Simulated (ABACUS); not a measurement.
# BaGaGeH (P3m1) in ABACUS: equation of state

Aim: energy against volume of BaGaGeH in PBE, for its equilibrium volume and stiffness.

Program: ABACUS 3.10.1. These are calculated values, not measurements. Logs are shortened: lines on timing, memory, paths and dates and some standing lists are left out, and cuts for length are marked.

## (1) The crystal as given

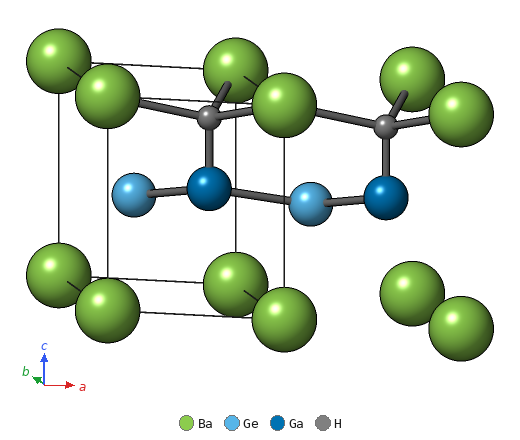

The structure, seen slightly off an axis (barium green, germanium blue, gallium blue, hydrogen grey).

## (2) Equation of state, PBE, 19.84 Å³/atom (volume scaled by 0.94)

Input file INPUT:

```
INPUT_PARAMETERS
suffix              BaGaGeH
calculation         scf
basis_type          pw
pseudo_dir          ./
symmetry            1
dft_functional      pbe
ecutwfc             81
pseudo_rcut         10
nspin               1
nbands              23
ks_solver           dav
smearing_method     fd
smearing_sigma      0.00367493
scf_thr             1e-08
scf_nmax            100
mixing_type         broyden
mixing_beta         0.7
cal_force           1
cal_stress          1
kpar                4
```

Input file STRU:

```
ATOMIC_SPECIES
Ba 137.3270 Ba.upf
Ge 72.6300 Ge.upf
Ga 69.7230 Ga.upf
H 1.0080 H.upf

LATTICE_CONSTANT
1.8897261246

LATTICE_VECTORS
4.2459180296 0.0000000000 0.0000000000
-2.1229590148 3.6770728761 0.0000000000
0.0000000000 0.0000000000 5.0835621112

ATOMIC_POSITIONS
Direct

Ba
0.0
1
0.0000000000 0.0000000000 0.0000000000 1 1 1

Ge
0.0
1
0.3333333333 0.6666666667 0.4437000000 1 1 1

Ga
0.0
1
0.6666666667 0.3333333333 0.5432000000 1 1 1

H
0.0
1
0.6666666667 0.3333333333 0.8730000000 1 1 1
```

Input file KPT:

```
K_POINTS
0
Gamma
7 7 5 0 0 0
```

Potentials or basis: PseudoDojo NC SR 0.4.1 PBE standard, plane waves.

Run with:

```sh
$ OMP_NUM_THREADS=1 mpirun -np 4 abacus > log
```

running log:

```text
ABACUS v3.10.1

               Atomic-orbital Based Ab-initio Computation at UStc

 ------------------------------------------------------------------------------------

 READING GENERAL INFORMATION
                           global_out_dir = OUT.BaGaGeH/
                           global_in_card = INPUT
                               pseudo_dir = ./
                              orbital_dir =
                                    DSIZE = 4
                                    GSIZE = 1

 READING UNITCELL INFORMATION
                                    ntype = 4
                  lattice constant (Bohr) = 1.88973
              lattice constant (Angstrom) = 1

 READING ATOM TYPE 1
                               atom label = Ba
                      L=0, number of zeta = 1
                      L=1, number of zeta = 1
                      L=2, number of zeta = 1
             number of atom for this type = 1

 READING ATOM TYPE 2
                               atom label = Ge
                      L=0, number of zeta = 1
                      L=1, number of zeta = 1
                      L=2, number of zeta = 1
             number of atom for this type = 1

 READING ATOM TYPE 3
                               atom label = Ga
                      L=0, number of zeta = 1
                      L=1, number of zeta = 1
                      L=2, number of zeta = 1
             number of atom for this type = 1

 READING ATOM TYPE 4
                               atom label = H
                      L=0, number of zeta = 1
                      L=1, number of zeta = 1
                      L=2, number of zeta = 1
             number of atom for this type = 1

                        TOTAL ATOM NUMBER = 4
DIRECT COORDINATES
    atom                   x                   y                   z     mag                  vx                  vy                  vz
taud_Ba1            0.0000000000        0.0000000000        0.0000000000  0.0000        0.0000000000        0.0000000000        0.0000000000
taud_Ge1            0.3333333333        0.6666666667        0.4437000000  0.0000        0.0000000000        0.0000000000        0.0000000000
taud_Ga1            0.6666666667        0.3333333333        0.5432000000  0.0000        0.0000000000        0.0000000000        0.0000000000
taud_H1            0.6666666667        0.3333333333        0.8730000000  0.0000        0.0000000000        0.0000000000        0.0000000000

                          Volume (Bohr^3) = 535.598
                             Volume (A^3) = 79.3673

 Lattice vectors: (Cartesian coordinate: in unit of a_0)
             +4.24592                  +0                  +0
             -2.12296            +3.67707                  +0
                   +0                  +0            +5.08356
 Reciprocal vectors: (Cartesian coordinate: in unit of 2 pi/a_0)
             +0.23552           +0.135978                  -0
                   -0           +0.271955                  -0
                   +0                  -0           +0.196712
 The esolver type has been set to : ksdft_pw

                PAO radial cut off (Bohr) = 10

 Read in pseudopotential file is Ba.upf
                     pseudopotential type = NC
          exchange-correlation functional = PBE
                 nonlocal core correction = 1
                        valence electrons = 10
                                     lmax = 2
                           number of zeta = 3
                     number of projectors = 6
                           L of projector = 0
[... 5 lines left out ...]
                PAO radial cut off (Bohr) = 10

 Read in pseudopotential file is Ge.upf
                     pseudopotential type = NC
          exchange-correlation functional = PBE
                 nonlocal core correction = 1
                        valence electrons = 14
                                     lmax = 2
                           number of zeta = 3
                     number of projectors = 6
                           L of projector = 0
[... 5 lines left out ...]
                PAO radial cut off (Bohr) = 10

 Read in pseudopotential file is Ga.upf
                     pseudopotential type = NC
          exchange-correlation functional = PBE
                 nonlocal core correction = 1
                        valence electrons = 13
                                     lmax = 2
                           number of zeta = 3
                     number of projectors = 6
                           L of projector = 0
[... 5 lines left out ...]
                PAO radial cut off (Bohr) = 10

 Read in pseudopotential file is H.upf
                     pseudopotential type = NC
          exchange-correlation functional = PBE
                 nonlocal core correction = 0
                        valence electrons = 1
                                     lmax = 1
                           number of zeta = 1
[... 64 lines left out ...]
       5 -0.14285714  0.28571429  0.00000000  0.0245       8
       6 -0.28571429  0.42857143  0.00000000  0.0490       9
[... 22 lines left out ...]
      29 -0.28571429  0.42857143  0.40000000  0.0490     107
      30  0.42857143  0.42857143  0.40000000  0.0490     108
[... 2 further k points ...]

                               nkstot now = 32
[... K-POINTS DIRECT COORDINATES: 32 rows ...]

           k-point number in this process = 8
       minimum distributed K point number = 8
[... stars of the k points ...]

[... K-POINTS CARTESIAN COORDINATES: 8 rows ...]

[... K-POINTS DIRECT COORDINATES: 8 rows ...]

 SETUP PLANE WAVES FOR WAVE FUNCTIONS
     energy cutoff for wavefunc (unit:Ry) = 81
              fft grid for wave functions = [ 45, 45, 60 ]
                    number of plane waves = 8189
                         number of sticks = 421

 PARALLEL PW FOR WAVE FUNCTIONS
     PROC   COLUMNS(POT)             PW
        1            421           8189
 --------------- sum -------------------
        1            421           8189

 SETUP NONLOCAL PSEUDOPOTENTIALS IN PLANE WAVE BASIS
 Ba non-local projectors:
 projector 1 L=0
 projector 2 L=0
 projector 3 L=1
 projector 4 L=1
 projector 5 L=2
 projector 6 L=2
 Ge non-local projectors:
 projector 1 L=0
 projector 2 L=0
 projector 3 L=1
 projector 4 L=1
 projector 5 L=2
 projector 6 L=2
 Ga non-local projectors:
 projector 1 L=0
 projector 2 L=0
 projector 3 L=1
 projector 4 L=1
 projector 5 L=2
 projector 6 L=2
 H non-local projectors:
 projector 1 L=0
 projector 2 L=0
 projector 3 L=1
      TOTAL NUMBER OF NONLOCAL PROJECTORS = 59

 Init Non-Local PseudoPotential table :
 Init Non-Local-Pseudopotential done.

                                     npwx = 6605

 Make real space PAO into reciprocal space.
       max mesh points in Pseudopotential = 1001
     dq(describe PAO in reciprocal space) = 0.01
                                    max q = 1084

 number of pseudo atomic orbitals for Ba is 3
WARNING: norm of atomic wavefunction # 3 of atomic type Ba is 0.995853, renormalized

 number of pseudo atomic orbitals for Ge is 3
WARNING: norm of atomic wavefunction # 3 of atomic type Ge is 0.999795, renormalized
[... 5 lines left out ...]
 number of pseudo atomic orbitals for H is 1
WARNING: norm of atomic wavefunction # 1 of atomic type H is 0.999995, renormalized

 -------------------------------------------
 SELF-CONSISTENT
 -------------------------------------------
                                 init_chg = atomic

 PW ALGORITHM --------------- ION=   1  ELEC=   1--------------------------------

 Notice: Threshold on eigenvalues was too large.
 hsover_error=0.38 > DRHO=0.116571
 Origin diag ethr = 0.01
 New diag ethr = 0.000306765

 Density error is 0.117802083892
                          Error Threshold = 0.000306764764301
----------------------------------------------------------
     Energy           Rydberg                 eV
----------------------------------------------------------
 E_KohnSham     -389.0537348602      -5293.3476222802
 E_Harris       -390.3902316152      -5311.5315935061
 E_Fermi        0.7514186375         10.2235750529
----------------------------------------------------------
[... 63 lines left out ...]
 Density error is 7.67804003473e-09
                          Error Threshold = 3.25951120441e-10
----------------------------------------------------------
     Energy           Rydberg                 eV
----------------------------------------------------------
 E_KohnSham     -389.0724527335      -5293.6022920108
 E_KS(sigma->0) -389.0724514837      -5293.6022750064
 E_Harris       -389.0722693652      -5293.5997971570
 E_band         -12.8063717718       -174.2396268027
 E_one_elec     -184.6596637156      -2512.4236172958
 E_Hartree      119.7703528075       1629.5592496519
 E_xc           -99.7617692596       -1357.3285044920
 E_Ewald        -224.4213700661      -3053.4093858661
 E_entropy(-TS) -0.0000024996        -0.0000340089
 E_descf        0.0000000000         0.0000000000
 E_exx          0.0000000000         0.0000000000
 E_Fermi        0.7543502500         10.2634616877
----------------------------------------------------------

 charge density convergence is achieved
 final etot is -5293.602292 eV
 EFERMI = 10.263461688 eV

 STATE ENERGY(eV) AND OCCUPATIONS    NSPIN == 1
 1/8 kpoint (Cartesian) = 0.0000 0.0000 0.0000 (6543 pws)
       1       -17.3507     0.00816327
       2       -13.7127     0.00816327
       3       -13.7127     0.00816327
       4       -13.6281     0.00816327
       5       -13.6281     0.00816327
       6       -13.6082     0.00816327
[... 140 lines left out ...]
      22        13.1533    7.77237e-27
      23        14.3585    2.64489e-37

[... levels at 2 further k points ...]

------------------------------------------------------------------------------------------
 TOTAL-FORCE (eV/Angstrom)
------------------------------------------------------------------------------------------
                       Ba1         0.0000000000         0.0000000000        -0.0777230369
                       Ge1         0.0000000000         0.0000000000        -0.0098178609
                       Ga1         0.0000000000         0.0000000000        -0.2382397732
                        H1         0.0000000000         0.0000000000         0.3257806710
------------------------------------------------------------------------------------------

----------------------------------------------------------------
 TOTAL-STRESS (KBAR)
----------------------------------------------------------------
        56.9725461640         0.0000000000         0.0000000000
         0.0000000000        56.9725461616         0.0000000000
         0.0000000000        -0.0000000000        47.8534501356
----------------------------------------------------------------
 TOTAL-PRESSURE: 53.932847 KBAR

 --------------------------------------------
 !FINAL_ETOT_IS -5293.6022920108189282 eV
 --------------------------------------------
```

It took 17 s on 4 MPI ranks of AMD EPYC 7R43 (Zen 3), shared host; peak memory 0.6 GiB.

What came out:

* Free energy: -5293.6023 eV
* Pressure: 5.4 GPa
* Largest force: 0.326 eV/Å
* Band gap on the k mesh: 0.73 eV, indirect (least direct gap 0.80 eV)

Caveat: this release of the barium file is off; spin-orbit coupling is left out, which moves the levels of the heavy elements; an odd mesh through Γ misses points on the zone boundary, where band edges often lie.

## (3) Equation of state, PBE, 20.26 Å³/atom (volume scaled by 0.96)

INPUT is that of step 2.

Changes to STRU since step 2:

```diff
@@ -10,5 +10,5 @@
 LATTICE_VECTORS
-4.2459180296 0.0000000000 0.0000000000
--2.1229590148 3.6770728761 0.0000000000
-0.0000000000 0.0000000000 5.0835621112
+4.2758198460 0.0000000000 0.0000000000
+-2.1379099230 3.7029686087 0.0000000000
+0.0000000000 0.0000000000 5.1193630239
```

KPT is that of step 2.

Potentials or basis: PseudoDojo NC SR 0.4.1 PBE standard, plane waves.

Run with:

```sh
$ OMP_NUM_THREADS=1 mpirun -np 4 abacus > log
```

It took 17 s on 4 MPI ranks of AMD EPYC 7R43 (Zen 3), shared host; peak memory 0.6 GiB.

It converged, with:

- Free energy: -5293.6517 eV
- Pressure: 4.0 GPa
- Largest force: 0.273 eV/Å
- Band gap on the k mesh: 0.70 eV, direct

Caveat: this release of the barium file is off; spin-orbit coupling is left out, which moves the levels of the heavy elements; an odd mesh through Γ misses points on the zone boundary, where band edges often lie.

## (4) Equation of state, PBE, 20.69 Å³/atom (volume scaled by 0.98)

INPUT is that of step 3.

Changes to STRU since step 3:

```diff
@@ -10,5 +10,5 @@
 LATTICE_VECTORS
-4.2758198460 0.0000000000 0.0000000000
--2.1379099230 3.7029686087 0.0000000000
-0.0000000000 0.0000000000 5.1193630239
+4.3053091906 0.0000000000 0.0000000000
+-2.1526545953 3.7285071302 0.0000000000
+0.0000000000 0.0000000000 5.1546700915
```

KPT is that of step 3.

Run with:

```sh
$ OMP_NUM_THREADS=1 mpirun -np 4 abacus > log
```

Wall time 17 s (4 MPI ranks of AMD EPYC 7R43 (Zen 3), shared host); peak memory 0.6 GiB.

Results (log left out):

* Free energy: -5293.6873 eV
* Pressure: 2.7 GPa
* Largest force: 0.225 eV/Å
* Band gap on the k mesh: 0.61 eV, direct

Caveat: this release of the barium file is off; spin-orbit coupling is left out, which moves the levels of the heavy elements; an odd mesh through Γ misses points on the zone boundary, where band edges often lie.

## (5) Equation of state, PBE, 21.11 Å³/atom

INPUT is that of step 4.

Changes to STRU since step 4:

```diff
@@ -10,5 +10,5 @@
 LATTICE_VECTORS
-4.3053091906 0.0000000000 0.0000000000
--2.1526545953 3.7285071302 0.0000000000
-0.0000000000 0.0000000000 5.1546700915
+4.3344000000 0.0000000000 0.0000000000
+-2.1672000000 3.7537005102 0.0000000000
+0.0000000000 0.0000000000 5.1895000000
```

KPT is that of step 4.

Run with:

```sh
$ OMP_NUM_THREADS=1 mpirun -np 4 abacus > log
```

Wall time 18 s (4 MPI ranks of AMD EPYC 7R43 (Zen 3), shared host); peak memory 0.64 GiB.

The run converged. Its results:

| Property | Result |
| --- | --- |
| Free energy | -5293.7103 eV |
| Pressure | 1.6 GPa |
| Largest force | 0.183 eV/Å |
| Band gap on the k mesh | 0.53 eV, direct |

Caveat: this release of the barium file is off; spin-orbit coupling is left out, which moves the levels of the heavy elements; an odd mesh through Γ misses points on the zone boundary, where band edges often lie.

## (6) Equation of state, PBE, 21.53 Å³/atom (volume scaled by 1.02)

INPUT is that of step 5.

Changes to STRU since step 5:

```diff
@@ -10,5 +10,5 @@
 LATTICE_VECTORS
-4.3344000000 0.0000000000 0.0000000000
--2.1672000000 3.7537005102 0.0000000000
-0.0000000000 0.0000000000 5.1895000000
+4.3631054723 0.0000000000 0.0000000000
+-2.1815527362 3.7785601785 0.0000000000
+0.0000000000 0.0000000000 5.2238685513
```

KPT is that of step 5.

Potentials or basis: PseudoDojo NC SR 0.4.1 PBE standard, plane waves.

Run with:

```sh
$ OMP_NUM_THREADS=1 mpirun -np 4 abacus > log
```

It took 17 s on 4 MPI ranks of AMD EPYC 7R43 (Zen 3), shared host; peak memory 0.64 GiB.

It converged, with:

| Quantity | Value |
| --- | --- |
| Free energy | -5293.7222 eV |
| Pressure | 0.6 GPa |
| Largest force | 0.142 eV/Å |
| Band gap on the k mesh | 0.46 eV, direct |

Caveat: this release of the barium file is off; spin-orbit coupling is left out, which moves the levels of the heavy elements; an odd mesh through Γ misses points on the zone boundary, where band edges often lie.

## (7) Equation of state, PBE, 21.95 Å³/atom (volume scaled by 1.04)

INPUT is that of step 6.

Changes to STRU since step 6:

```diff
@@ -10,5 +10,5 @@
 LATTICE_VECTORS
-4.3631054723 0.0000000000 0.0000000000
--2.1815527362 3.7785601785 0.0000000000
-0.0000000000 0.0000000000 5.2238685513
+4.3914381199 0.0000000000 0.0000000000
+-2.1957190600 3.8030969710 0.0000000000
+0.0000000000 0.0000000000 5.2577907261
```

KPT is that of step 6.

Run with:

```sh
$ OMP_NUM_THREADS=1 mpirun -np 4 abacus > log
```

Wall time 18 s (4 MPI ranks of AMD EPYC 7R43 (Zen 3), shared host); peak memory 0.64 GiB.

It converged, with:

- Free energy: -5293.7241 eV
- Pressure: -0.3 GPa
- Largest force: 0.106 eV/Å
- Band gap on the k mesh: 0.40 eV, direct

Caveat: this release of the barium file is off; spin-orbit coupling is left out, which moves the levels of the heavy elements; an odd mesh through Γ misses points on the zone boundary, where band edges often lie.

## (8) Equation of state, PBE, 22.37 Å³/atom (volume scaled by 1.06)

INPUT is that of step 7.

Changes to STRU since step 7:

```diff
@@ -10,5 +10,5 @@
 LATTICE_VECTORS
-4.3914381199 0.0000000000 0.0000000000
--2.1957190600 3.8030969710 0.0000000000
-0.0000000000 0.0000000000 5.2577907261
+4.4194098175 0.0000000000 0.0000000000
+-2.2097049088 3.8273211717 0.0000000000
+0.0000000000 0.0000000000 5.2912807420
```

KPT is that of step 7.

Run with:

```sh
$ OMP_NUM_THREADS=1 mpirun -np 4 abacus > log
```

Wall time 18 s (4 MPI ranks of AMD EPYC 7R43 (Zen 3), shared host); peak memory 0.64 GiB.

Results (log left out):

```
Free energy            : -5293.7170 eV
Pressure               : -1.1 GPa
Largest force          : 0.072 eV/Å
Band gap on the k mesh : 0.35 eV, direct
```

Caveat: this release of the barium file is off; spin-orbit coupling is left out, which moves the levels of the heavy elements; an odd mesh through Γ misses points on the zone boundary, where band edges often lie.

## (9) Equation of state, PBE

Potentials or basis: PseudoDojo NC SR 0.4.1 PBE standard, plane waves.

This step only gathers the single runs of the series.

Results:

* Equilibrium volume: 21.83 Å³/atom
* Bulk modulus at fixed shape and positions: 45 GPa
* Pressure derivative of the bulk modulus: 4.6

Energy against volume, from the lowest point:
```
volume (Å³/atom)  energy (meV/atom)
          19.842              30.46
          20.264              18.10
          20.686               9.21
          21.108               3.45
          21.531               0.47
          21.953               0.00
          22.375               1.77
```

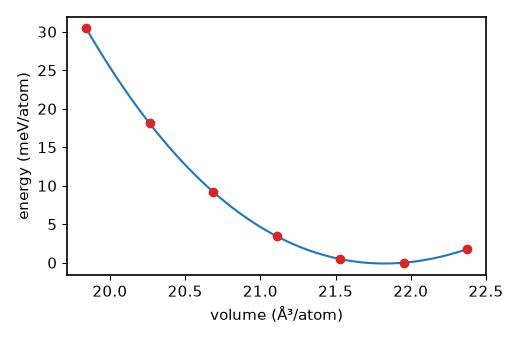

Energy against volume with the fitted curve.

Caveat: this release of the barium file is off; the cell was scaled at fixed shape and fractional positions, which overstates the stiffness of a crystal with free parameters, most of all of layers and chains. Spin-orbit coupling is left out, which matters for the levels of Ba.
